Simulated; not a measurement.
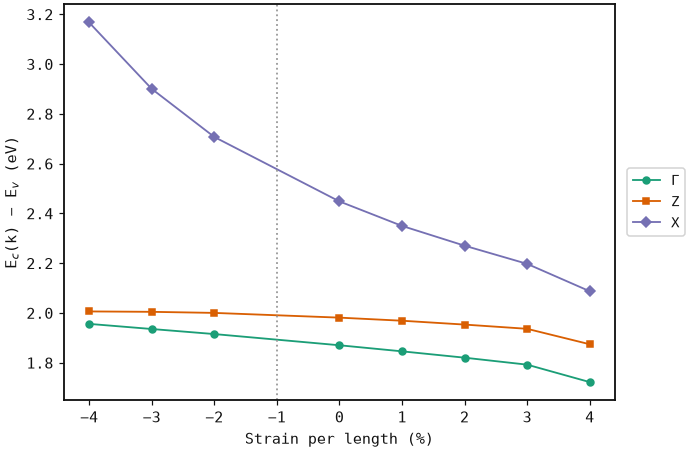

Lowest conduction level at each named k point, counted from the valence-band top at A. The names follow the standardised cell of this lattice; in reduced coordinates of the cell that was run, Z is (0, 0, 0.5), X is (0, 0.5, 0) and A is (0.5, 0.5, 0.5). One run is left out (dotted line).

System: BaTiO₃, space group P4mm (No. 99), 5 atoms in the cell, relaxed with r2SCAN; unstrained, a = 3.972 Å, c = 4.113 Å (tetragonal axes). The cell is strained biaxially in the xy plane; the length along z and the atoms are relaxed again with r2SCAN. Points keep the names and reduced coordinates of the unstrained primitive cell. Method: PBE, built-in PAW set, no spin polarisation, no spin-orbit coupling, 6×6×6 k mesh, 420 eV cutoff, Fermi-Dirac smearing of 0.02 eV.

```
strain  Γ (eV)  Z (eV)  X (eV)
  −4 %    1.96    2.01    3.17
  −3 %    1.94    2.00    2.90
  −2 %    1.92    2.00    2.71
   0 %    1.87    1.98    2.45
  +1 %    1.85    1.97    2.35
  +2 %    1.82    1.95    2.27
  +3 %    1.79    1.94    2.20
  +4 %    1.72    1.87    2.09
```

Q: Fill in the row for −1 %.

A: Fits through the other points give 1.90 eV at Γ, 2.00 eV at Z and 2.59 eV at X (parabolas). The run itself gives 1.89, 1.99 and 2.56 eV, within 0.03 eV of the estimates.

Q: How fast do the levels move with strain?

A: Straight lines through the points have slopes of −27 at Γ and −125 at X (meV for each 1 % of strain). The points bend away from straight lines by up to 0.14 eV, so these are means over the range. No slope is given for Z, where the curve bends too much.

The valence top at A is single at −4 % and twofold at +4 %, so the reference level changes its character along the series. LDA, GGA and most meta-GGA functionals understate gaps. The cell comes from a database of computed structures, and whether it is the stable form of this composition wasn't checked. R is left out: the lowest level there has a kink along the series, as when two levels cross.

Cost: 9 timed runs behind this (PBE single point; inputs of 5 atoms) needed 2.8 to 3.1 s of wall time each (median 2.9 s), on 2 threads of AMD EPYC 7R13 (Zen 3). Launch command: `dft run input.yaml --threads 2 --pin off --max-ram 20275MiB --backend cpu --events-out ev --progress --plain --runs-dir out`. The hosts were shared, and the program was a development build.
